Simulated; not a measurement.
**Run report: Ti16SiO32 (charge +1), single-point calculation (part 2 of 2)**

Continued. System: Ti16SiO32 (defect cell, 49 atoms in the cell, total charge +1). Method: DFT PBE, scalar-relativistic, plane waves, PAW, spin-polarised; cutoff 420 eV, 2×2×2 k-mesh, Gaussian smearing of 0.05 eV, collinear spins. The structure derives from a Materials Project entry.

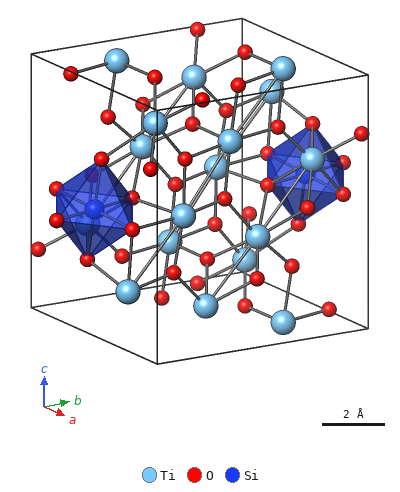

Fig. 1: The structure (polyhedral view of the cell of the calculation, seen at an oblique angle; polyhedra are completed across the faces of the cell). An atom can appear more than once, as a periodic image.

### Output, continued
```
  k-point 0 ↑: bands = ["-47.5990", "-47.5976", "-47.5871", "-47.5862", "-47.5571", "-47.5566", "-47.5456", "-47.5450", "-47.5445", "-47.5436", "-47.5389", "-47.5384", "-47.5275", "-47.5266", "-47.4090", "-47.4089", "-24.1384", "-24.1379", "-24.0690", "-24.0683", "-23.9818", "-23.9811", "-23.9467", "-23.9366", "-23.9266", "-23.9198", "-23.9052", "-23.9031", "-23.8973", "-23.8927", "-23.8877", "-23.8872", "-23.8542", "-23.8518", "-23.8507", "-23.8406", "-23.8395", "-23.8349", "-23.8332", "-23.8262",
      "-23.7991", "-23.7972", "-23.7936", "-23.7871", "-23.7853", "-23.7792", "-23.7789", "-23.7725", "-23.7498", "-23.7429", "-23.7406", "-23.7355", "-23.7309", "-23.7301", "-23.7210", "-23.7199", "-23.6953", "-23.6919", "-23.6733", "-23.6713", "-23.6084", "-23.6056", "-23.6000", "-23.5995", "-10.0923", "-8.7970", "-8.7264", "-8.6607", "-8.3714", "-8.2415", "-8.1795", "-8.1643", "-7.9815", "-7.9619", "-7.9108", "-7.8454", "-7.8093", "-7.7626", "-7.7572", "-7.7298",
      "-7.7122", "-7.7106", "-7.6497", "-7.6456", "-7.6290", "-7.6286", "-7.6200", "-7.5715", "-7.5364", "-7.5227", "-7.5193", "-7.4870", "-7.3911", "-7.3873", "-7.3228", "-7.2789", "2.0138", "3.3486", "3.3895", "3.6996", "3.8588", "3.8791", "4.0483", "4.0719", "4.1554", "4.2061", "4.3154", "4.3962", "4.4858", "4.4942", "4.6015", "4.6044", "4.6204", "4.7328", "4.7336", "4.7494", "4.7768", "4.7958", "4.8402", "4.9788",
      "5.0136", "5.0224", "5.0329", "5.1441", "5.1981", "5.2275", "5.2632", "5.3158", "5.3479", "5.3674", "5.3883", "5.4564", "5.4729", "5.5111", "5.5468", "5.6027", "5.6101", "5.6306", "5.7534", "5.8247", "5.8723", "6.0246", "6.0455", "6.1097", "6.1160", "6.2154", "6.2726", "6.3245", "6.3440", "6.4074", "6.4223", "6.5024", "6.5181", "6.5479", "6.6511", "6.7168", "6.7258", "6.7304", "6.7675", "6.8238",
      "6.9722", "7.0422", "7.0565", "7.0650", "7.0834", "7.2801", "7.3020", "7.3287", "7.4377", "7.4403", "7.4405", "7.4480", "7.5644", "7.6051", "7.6251", "7.6351", "7.7722", "7.8131", "7.8264", "7.8494", "7.8566", "7.9479", "7.9842", "8.1215", "8.1672", "8.2696", "8.3061", "8.3069", "8.3281", "8.4524", "8.4898", "8.8585", "11.0713", "11.0926", "11.1607", "11.2819", "11.3349", "11.3874", "11.4991", "11.5405",
      "11.6453", "11.6601", "11.6877", "11.6985", "11.7270", "11.7622", "11.8048", "11.8278", "11.8535", "11.8836", "11.9095", "12.0203", "12.0525", "12.0698", "12.1317", "12.2530", "12.2666", "12.2685", "12.3310", "12.3450", "12.3919", "12.4089", "12.4445", "12.4536", "12.4584", "12.4756", "12.4790", "12.5905", "12.6077", "12.6193", "12.6637", "12.6892", "12.8455", "12.8792", "12.9132", "12.9696", "13.0071", "13.1016", "13.1789", "13.4606",
      "13.6725", "13.9600", "13.9813", "14.1709", "14.1753"]
  k-point 1 ↑: bands = ["-47.5979", "-47.5969", "-47.5884", "-47.5875", "-47.5560", "-47.5554", "-47.5489", "-47.5462", "-47.5442", "-47.5415", "-47.5387", "-47.5375", "-47.5279", "-47.5267", "-47.4090", "-47.4089", "-24.0931", "-24.0926", "-24.0783", "-24.0770", "-24.0233", "-24.0225", "-24.0099", "-24.0094", "-23.9285", "-23.9218", "-23.9034", "-23.9033", "-23.8908", "-23.8890", "-23.8739", "-23.8680", "-23.8519", "-23.8510", "-23.8196", "-23.8178", "-23.8154", "-23.8142", "-23.7992", "-23.7987",
      "-23.7912", "-23.7896", "-23.7864", "-23.7847", "-23.7819", "-23.7812", "-23.7719", "-23.7699", "-23.7545", "-23.7482", "-23.7416", "-23.7384", "-23.7292", "-23.7286", "-23.7260", "-23.7247", "-23.7184", "-23.7177", "-23.6718", "-23.6694", "-23.6215", "-23.6205", "-23.6000", "-23.5993", "-10.0773", "-8.8056", "-8.7573", "-8.5881", "-8.4319", "-8.2095", "-8.2057", "-8.1481", "-7.9781", "-7.9340", "-7.9048", "-7.8963", "-7.8866", "-7.8764", "-7.7993", "-7.7421",
      "-7.7201", "-7.7084", "-7.6563", "-7.6493", "-7.6076", "-7.5725", "-7.5495", "-7.5099", "-7.4933", "-7.4833", "-7.4579", "-7.4338", "-7.4220", "-7.4118", "-7.3731", "-7.3106", "2.0150", "3.3393", "3.6691", "3.7975", "3.8254", "3.8784", "3.8993", "4.0838", "4.1983", "4.2023", "4.3129", "4.4006", "4.4244", "4.4937", "4.5090", "4.5106", "4.6320", "4.6613", "4.6867", "4.6929", "4.7288", "4.7880", "4.7920", "4.8271",
      "4.8692", "4.9052", "4.9929", "4.9966", "5.0778", "5.0785", "5.1763", "5.2263", "5.2330", "5.2629", "5.3496", "5.3911", "5.5262", "5.5999", "5.6659", "5.6896", "5.7079", "5.8126", "5.9045", "5.9198", "5.9320", "6.0841", "6.1363", "6.2307", "6.2864", "6.3045", "6.3393", "6.4103", "6.4598", "6.5365", "6.6046", "6.6369", "6.6420", "6.7514", "6.7589", "6.8057", "6.8210", "6.8787", "6.8802", "6.9395",
      "6.9892", "7.0153", "7.1104", "7.1485", "7.1727", "7.2530", "7.2565", "7.2640", "7.4031", "7.4370", "7.4584", "7.4657", "7.5263", "7.5507", "7.5868", "7.5904", "7.6704", "7.6952", "7.7346", "7.8145", "7.8286", "7.8386", "7.9457", "7.9558", "7.9944", "8.0671", "8.0854", "8.1154", "8.1989", "8.3747", "8.5287", "8.7413", "11.1255", "11.1560", "11.3607", "11.4217", "11.4247", "11.4518", "11.4850", "11.4855",
      "11.5442", "11.5560", "11.6154", "11.6965", "11.7483", "11.7637", "11.7964", "11.7998", "11.8615", "11.9292", "11.9903", "12.0305", "12.0578", "12.0993", "12.1303", "12.1320", "12.1887", "12.1964", "12.2423", "12.3227", "12.3499", "12.3517", "12.4069", "12.4393", "12.4555", "12.4802", "12.5015", "12.5043", "12.5988", "12.6420", "12.6588", "12.7169", "12.7952", "12.8299", "12.8981", "12.9645", "13.0372", "13.0623", "13.3237", "13.4836",
      "13.8716", "13.9052", "14.0637", "14.0936", "14.3790"]
  k-point 2 ↑: bands = ["-47.5979", "-47.5969", "-47.5884", "-47.5875", "-47.5560", "-47.5554", "-47.5490", "-47.5462", "-47.5442", "-47.5414", "-47.5387", "-47.5375", "-47.5279", "-47.5267", "-47.4090", "-47.4089", "-24.0931", "-24.0926", "-24.0783", "-24.0770", "-24.0233", "-24.0225", "-24.0099", "-24.0094", "-23.9285", "-23.9218", "-23.9034", "-23.9033", "-23.8908", "-23.8891", "-23.8739", "-23.8680", "-23.8519", "-23.8510", "-23.8196", "-23.8178", "-23.8154", "-23.8143", "-23.7992", "-23.7988",
      "-23.7911", "-23.7896", "-23.7864", "-23.7847", "-23.7818", "-23.7812", "-23.7719", "-23.7700", "-23.7545", "-23.7481", "-23.7416", "-23.7384", "-23.7292", "-23.7287", "-23.7260", "-23.7247", "-23.7184", "-23.7177", "-23.6718", "-23.6694", "-23.6215", "-23.6205", "-23.6000", "-23.5993", "-10.0773", "-8.8057", "-8.7573", "-8.5879", "-8.4318", "-8.2096", "-8.2058", "-8.1482", "-7.9780", "-7.9340", "-7.9048", "-7.8964", "-7.8865", "-7.8763", "-7.7993", "-7.7421",
      "-7.7201", "-7.7084", "-7.6564", "-7.6493", "-7.6076", "-7.5725", "-7.5496", "-7.5099", "-7.4933", "-7.4832", "-7.4579", "-7.4338", "-7.4220", "-7.4118", "-7.3731", "-7.3106", "2.0150", "3.3392", "3.6691", "3.7976", "3.8254", "3.8784", "3.8992", "4.0837", "4.1983", "4.2024", "4.3130", "4.4006", "4.4244", "4.4938", "4.5091", "4.5106", "4.6322", "4.6613", "4.6866", "4.6929", "4.7289", "4.7878", "4.7920", "4.8270",
      "4.8691", "4.9052", "4.9929", "4.9969", "5.0777", "5.0786", "5.1763", "5.2265", "5.2331", "5.2629", "5.3495", "5.3911", "5.5262", "5.5999", "5.6659", "5.6896", "5.7080", "5.8124", "5.9046", "5.9199", "5.9320", "6.0839", "6.1364", "6.2307", "6.2865", "6.3044", "6.3393", "6.4107", "6.4598", "6.5363", "6.6048", "6.6370", "6.6420", "6.7516", "6.7588", "6.8058", "6.8209", "6.8786", "6.8800", "6.9395",
      "6.9891", "7.0155", "7.1104", "7.1485", "7.1729", "7.2530", "7.2563", "7.2638", "7.4032", "7.4369", "7.4581", "7.4657", "7.5263", "7.5509", "7.5869", "7.5904", "7.6703", "7.6951", "7.7346", "7.8146", "7.8285", "7.8386", "7.9460", "7.9560", "7.9944", "8.0671", "8.0853", "8.1154", "8.1988", "8.3748", "8.5287", "8.7413", "11.1256", "11.1560", "11.3608", "11.4216", "11.4249", "11.4519", "11.4849", "11.4855",
      "11.5442", "11.5560", "11.6153", "11.6962", "11.7482", "11.7636", "11.7963", "11.7998", "11.8617", "11.9292", "11.9905", "12.0304", "12.0578", "12.0992", "12.1303", "12.1318", "12.1889", "12.1965", "12.2426", "12.3230", "12.3496", "12.3516", "12.4069", "12.4391", "12.4556", "12.4802", "12.5017", "12.5043", "12.5990", "12.6420", "12.6585", "12.7168", "12.7952", "12.8299", "12.8980", "12.9645", "13.0372", "13.0623", "13.3237", "13.4837",
      "13.8718", "13.9051", "14.0637", "14.0936", "14.3791"]
  k-point 7 ↓: bands = ["-47.5026", "-47.5020", "-47.4623", "-47.4613", "-47.4515", "-47.4506", "-47.3278", "-47.3267", "-47.3102", "-47.3091", "-47.3047", "-47.3044", "-47.3027", "-47.3024", "-47.1101", "-47.1100", "-24.0258", "-24.0249", "-23.9437", "-23.9431", "-23.8534", "-23.8527", "-23.8398", "-23.8311", "-23.8125", "-23.7979", "-23.7527", "-23.7526", "-23.7520", "-23.7488", "-23.7096", "-23.7075", "-23.6946", "-23.6941", "-23.6924", "-23.6910", "-23.6850", "-23.6832", "-23.6673", "-23.6658",
      "-23.5845", "-23.5829", "-23.5806", "-23.5788", "-23.5590", "-23.5519", "-23.5470", "-23.5344", "-23.5271", "-23.5220", "-23.5206", "-23.5154", "-23.5147", "-23.5138", "-23.5120", "-23.5075", "-23.4534", "-23.4514", "-23.4493", "-23.4489", "-23.3383", "-23.3381", "-23.2225", "-23.2225", "-10.0078", "-8.8530", "-8.5541", "-8.3700", "-8.3418", "-8.2975", "-8.2706", "-8.2021", "-8.1141", "-8.0810", "-8.0337", "-8.0228", "-7.9601", "-7.8140", "-7.7809", "-7.7549",
      "-7.7506", "-7.7248", "-7.7000", "-7.6833", "-7.6360", "-7.6088", "-7.5312", "-7.5162", "-7.5123", "-7.4913", "-7.4770", "-7.4746", "-7.3796", "-7.3507", "-7.3507", "-7.3285", "2.0114", "3.2979", "3.6898", "3.7641", "4.0295", "4.0400", "4.1820", "4.2542", "4.3135", "4.3198", "4.3376", "4.3668", "4.4315", "4.5300", "4.5665", "4.6568", "4.7591", "4.7944", "4.7974", "4.8717", "4.9538", "5.0110", "5.0162", "5.0556",
      "5.0600", "5.1636", "5.1850", "5.2202", "5.2224", "5.2951", "5.3471", "5.3926", "5.4620", "5.4726", "5.4738", "5.4820", "5.5559", "5.6252", "5.7101", "5.7444", "5.7684", "5.8003", "5.8112", "5.8331", "5.8575", "5.9079", "5.9846", "6.0118", "6.0431", "6.0904", "6.1139", "6.2180", "6.2639", "6.3034", "6.3201", "6.4102", "6.4846", "6.6026", "6.6838", "6.6872", "6.6940", "6.7725", "6.7745", "6.8314",
      "6.8445", "6.9604", "7.0105", "7.0156", "7.0667", "7.1115", "7.1939", "7.3006", "7.3034", "7.3137", "7.3306", "7.4259", "7.4366", "7.4818", "7.5164", "7.5678", "7.6435", "7.6996", "7.7083", "7.7638", "7.8557", "7.8978", "7.9566", "7.9851", "8.0749", "8.0922", "8.1173", "8.2904", "8.3059", "8.3449", "8.3482", "8.4027", "11.3540", "11.4064", "11.4221", "11.4321", "11.4932", "11.6238", "11.7444", "11.7492",
      "11.7687", "11.7753", "11.8525", "11.8687", "11.9215", "11.9672", "12.0952", "12.1239", "12.1754", "12.1876", "12.2417", "12.2534", "12.2976", "12.3246", "12.3777", "12.3899", "12.4434", "12.4468", "12.5063", "12.5641", "12.6024", "12.6863", "12.7279", "12.7402", "12.7523", "12.7903", "12.8475", "12.8738", "12.9169", "12.9299", "12.9406", "13.0142", "13.0756", "13.1181", "13.1187", "13.1295", "13.2045", "13.2212", "13.2388", "13.2793",
      "13.9606", "14.0399", "14.0684", "14.1029", "14.1999"]
--- Löwdin populations: 49 sites ---
  site symbol       q [e]    m [muB]
     0     Ti     10.6484     0.2613
     1     Ti     10.6674     0.3331
     2     Ti     10.6453     0.0520
     3     Ti     10.6483     0.2613
     4     Ti     10.6483     0.2613
     5     Ti     10.6451     0.0522
     6     Ti     10.6676     0.3332
     7     Ti     10.6483     0.2614
     8     Ti     10.6370     0.1447
     9     Ti     10.6370     0.1448
    10     Ti     10.6481     0.2387
    11     Ti     10.6483     0.2394
    12     Ti     10.6481     0.2388
    13     Ti     10.6371     0.1449
    14     Ti     10.6482     0.2393
    15     Ti     10.6369     0.1448
    16      O      6.6186    -0.0079
    17      O      6.7319    -0.0045
    18      O      6.6259    -0.0203
    19      O      6.6240    -0.0199
    20      O      6.7507    -0.0039
    21      O      6.6336    -0.0129
    22      O      6.6337    -0.0130
    23      O      6.6293    -0.0140
    24      O      6.6240    -0.0199
    25      O      6.7319    -0.0045
    26      O      6.6259    -0.0203
    27      O      6.6186    -0.0079
    28      O      6.6530    -0.0099
    29      O      6.6201    -0.0145
    30      O      6.6202    -0.0145
    31      O      6.6158    -0.0095
    32      O      6.6159    -0.0095
    33      O      6.6200    -0.0145
    34      O      6.6200    -0.0145
    35      O      6.6527    -0.0099
    36      O      6.6295    -0.0140
    37      O      6.6335    -0.0129
    38      O      6.6335    -0.0129
    39      O      6.7502    -0.0039
    40      O      6.6185    -0.0079
    41      O      6.6261    -0.0203
    42      O      6.7317    -0.0045
    43      O      6.6240    -0.0199
    44      O      6.6240    -0.0199
    45      O      6.6261    -0.0203
    46      O      6.7318    -0.0045
    47      O      6.6186    -0.0079
    48     Si      2.4972     0.0009
  spilling = 0.003695 (of n_electrons = 387.000000)
--- Bader charges: 49 sites ---
  site symbol  charge [e]  shift [e]    m [muB]
     0     Ti      2.2207     0.0035     0.2259
     1     Ti      2.2080     0.0030     0.2846
     2     Ti      2.2357     0.0055     0.0449
     3     Ti      2.2208     0.0035     0.2259
     4     Ti      2.2208     0.0035     0.2259
     5     Ti      2.2359     0.0055     0.0450
     6     Ti      2.2080     0.0030     0.2847
     7     Ti      2.2208     0.0035     0.2260
     8     Ti      2.2412     0.0037     0.1244
     9     Ti      2.2412     0.0037     0.1245
    10     Ti      2.2412     0.0034     0.2053
    11     Ti      2.2409     0.0034     0.2058
    12     Ti      2.2411     0.0034     0.2053
    13     Ti      2.2411     0.0037     0.1246
    14     Ti      2.2409     0.0034     0.2058
    15     Ti      2.2413     0.0037     0.1246
    16      O     -1.1335     0.0026     0.0026
    17      O     -1.3617     0.0016     0.0029
    18      O     -1.1426     0.0022     0.0053
    19      O     -1.1371     0.0021     0.0050
    20      O     -1.4257     0.0025     0.0017
    21      O     -1.1373     0.0021     0.0028
    22      O     -1.1374     0.0021     0.0027
    23      O     -1.1445     0.0023     0.0043
    24      O     -1.1371     0.0021     0.0050
    25      O     -1.3616     0.0016     0.0029
    26      O     -1.1426     0.0022     0.0053
    27      O     -1.1335     0.0026     0.0026
    28      O     -1.1638     0.0020     0.0027
    29      O     -1.1336     0.0022     0.0004
    30      O     -1.1336     0.0022     0.0004
    31      O     -1.1343     0.0029     0.0018
    32      O     -1.1343     0.0029     0.0018
    33      O     -1.1336     0.0022     0.0005
    34      O     -1.1336     0.0022     0.0005
    35      O     -1.1635     0.0020     0.0027
    36      O     -1.1447     0.0023     0.0042
    37      O     -1.1372     0.0021     0.0028
    38      O     -1.1372     0.0021     0.0028
    39      O     -1.4252     0.0025     0.0017
    40      O     -1.1335     0.0026     0.0026
    41      O     -1.1426     0.0022     0.0052
    42      O     -1.3617     0.0016     0.0029
    43      O     -1.1370     0.0021     0.0049
    44      O     -1.1370     0.0021     0.0049
    45      O     -1.1426     0.0022     0.0052
    46      O     -1.3618     0.0016     0.0029
    47      O     -1.1335     0.0026     0.0026
    48     Si      3.2194     0.0119     0.0004
  estimated error of the sums over rays = 5.4e-4 e
```

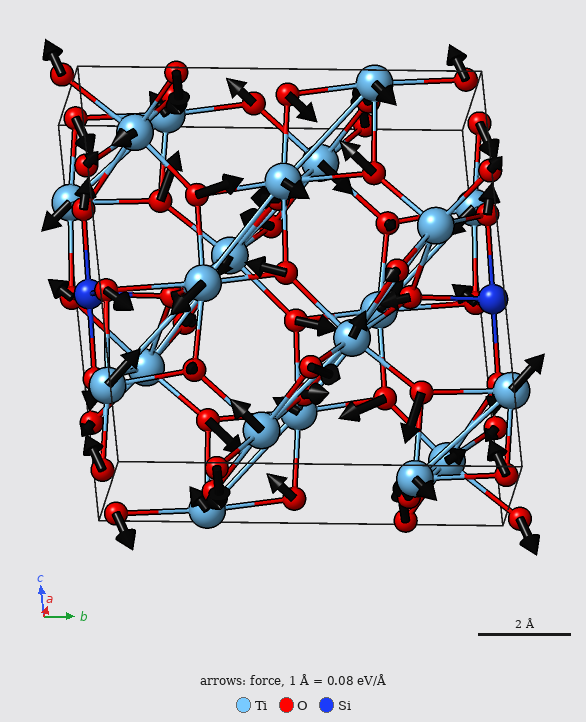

Fig. 2: Forces on the atoms as black arrows (ball-and-stick view of the cell of the calculation, seen at an oblique angle). The largest act on O30, O31, O34, O35 (0.10 eV/Å); O20, O25, O33, O44, O45 (0.09 eV/Å); Ti9, Ti14 (0.09 eV/Å); O32 (0.08 eV/Å), among others. Atoms are counted from 1 in the order of the input and aren't labelled in the picture. The geometry is not a stationary point of this energy.

Timing: the run behind this (49 atoms in its input) took 2.2 min of wall time on 4 threads of Intel Xeon 6975P-C (Granite Rapids), with a peak memory of 3.5 GiB. Command: `dft run input.yaml --threads 4 --pin off --max-ram 10240MiB --backend cpu --events-out ev --progress --plain --runs-dir out`. The host was shared, so the time is rough. The program was a development build.
